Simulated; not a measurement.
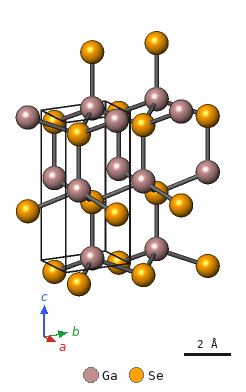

Starting structure of solid GaSe (a generated structure, set up in P6_3mc) (coarse preliminary run). Style: ball-and-stick. Shown: the cell of the calculation, repeated 1 × 2 × 1 with one cell outlined, slightly off an axis.

Case: As → Se on all its sites, cell and atoms relaxed.

These are results of an electronic-structure code, DFT PBE, scalar-relativistic, plane waves, PAW, not measurements.

Input file:
```yaml
crystal:
  lattice:
    - [4.0603297859, 0.0, 0.0]
    - [-2.0301648929, 3.5163487423, 0.0]
    - [0.0, 0.0, 6.6913168655]
  atoms:
    - { symbol: Ga, position: [0.3333333333, 0.6666666667, 0.9999088533] }
    - { symbol: Ga, position: [0.6666666667, 0.3333333333, 0.4999088533] }
    - { symbol: Se, position: [0.3333333333, 0.6666666667, 0.3740911467] }
    - { symbol: Se, position: [0.6666666667, 0.3333333333, 0.8740911467] }
basis:
  ecutwfc: 420
kpoints:
  mp_grid: { grid: [6, 6, 4] }
hamiltonian:
  xc: pbe
scf:
  occupations: { method: gaussian, width: 0.1 }
output:
  forces: true
  stress: true
  eigenvalues: true
relax:
  adjacent_minimum: "off"
  f_tol: 0.05
  max_steps: 60
  cell: { stress_tol: 0.5 }
```

Launched with:
```bash
dft run input.yaml --threads 1 --pin off --max-ram 2560MiB --backend cpu --events-out ev --progress --plain --runs-dir out
```

Question: What does the optimiser find from here?

Answer: The largest moves relative to the cell, 0.012 Å, are those of Ga1, Ga2, Se3 and Se4. Se3 goes along +c. Largest moves by element: Se 0.012 Å, Ga 0.012 Å. The volume changes by +20.4 %, with a = b 4.060 → 4.336 Å (+6.8 %), c 6.691 → 7.065 Å (+5.6 %). Some distances before and after: Ga1–Se3 2.504 → 2.668 Å, Ga1–Se4 2.491 → 2.649 Å. The space group stays P6_3mc (No. 186). After 2 accepted moves (3 points after the start) the energy has fallen by 135 meV per atom. Largest force component: 0.048 eV/Å at the start, 0.0066 eV/Å at the end. The pressure goes from 9.60 to 0.35 GPa. At 1 point the geometry stayed and the basis and grid were re-selected for the new cell (energy shift of 0.8 meV per atom at most each time). The run took 25 s on 1 thread of Arm Neoverse V2 (shared host), peak memory 0.38 GiB.

Step by step:

| step | E − E(0), meV/atom | largest force component, eV/Å | pressure, GPa | volume, Å³/atom | note |
| --- | --- | --- | --- | --- | --- |
| 0 | 0.00 | 0.0477 | 9.60 | 23.884 |  |
| 1 | -123.81 | 0.0284 | 2.28 | 27.424 |  |
| 2 | -134.59 | 0.0066 | 0.32 | 28.764 |  |
| 3 | -135.39 | 0.0066 | 0.35 | 28.764 | same geometry, new basis |

The end point in the same view:

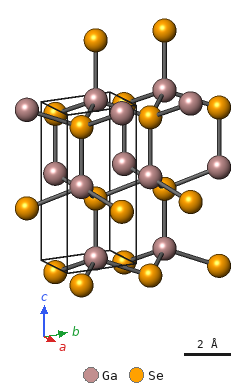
